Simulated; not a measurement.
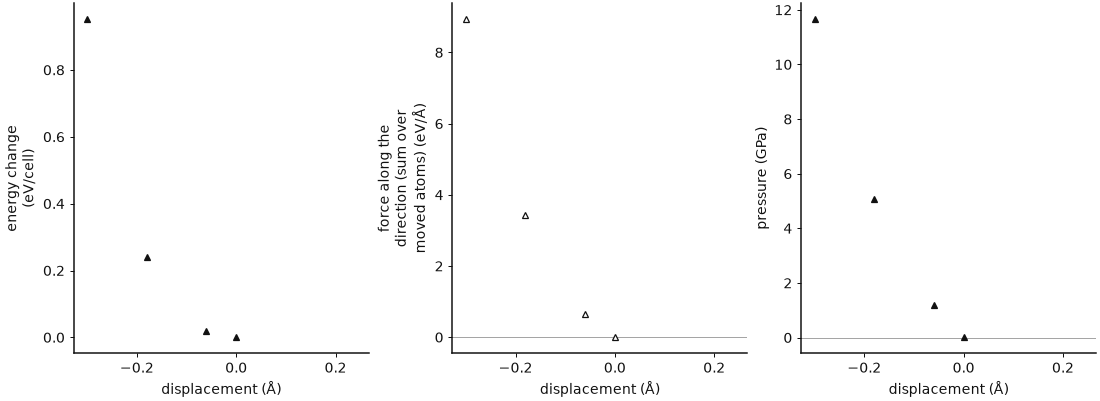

Plotted: energy change, force along the direction (sum over moved atoms) and pressure against displacement for BaTiO₃, space group Amm2 (No. 38).

The given structure:
```xyz
5
Lattice="4.0082 0.0000 0.0000 0.0000 2.8733 2.8859 0.0000 -2.8733 2.8859" Properties=species:S:1:pos:R:3 pbc="T T T"
Ba    0.0000    0.0000    0.0466
Ti    2.0041    0.0000    2.9997
O     0.0000    0.0000    2.8376
O     2.0041   -1.4056    4.2619
O     2.0041    1.4056    4.2619
```

How it was computed, with an electronic-structure code: one atom of a crystal moved along a line, all else fixed, by plane-wave density functional theory with PAW datasets, free energies less that of the undisturbed cell, pressure positive in compression; scalar-relativistic. Level: PBE+U, no spin polarisation.

- wave cutoff: 420 eV
- k mesh: 6×6×6
- occupations: Gaussian
- smearing width: 0.05 eV
- k shift: (0, 0, 0) (mesh steps)
- start: relaxed
- moved atom: 2
- direction: (0, 0.6706, −0.7418) (Cartesian unit vector)

The points at displacement 0.12 Å and 0.24 Å are left out of the plot. What values does the calculation give there?

| displacement (Å) | energy change (eV/cell) | force along the direction (sum over moved atoms) (eV/Å) | pressure (GPa) |
| --- | --- | --- | --- |
| 0.12 | 0.0347 | −0.43 | −1.2 |
| 0.24 | 0.0918 | −0.59 | −0.9 |

Timing: 6 of the runs behind this (PBE+U single point; inputs of 5 atoms) needed 17 to 24 s of wall time each (median 22 s), on one thread of Arm Neoverse V2. Launch command: `dft run input.yaml --threads 1 --pin off --max-ram 2560MiB --backend cpu --events-out ev --progress --plain --runs-dir out`. The hosts were shared with other jobs. The program was a development build.
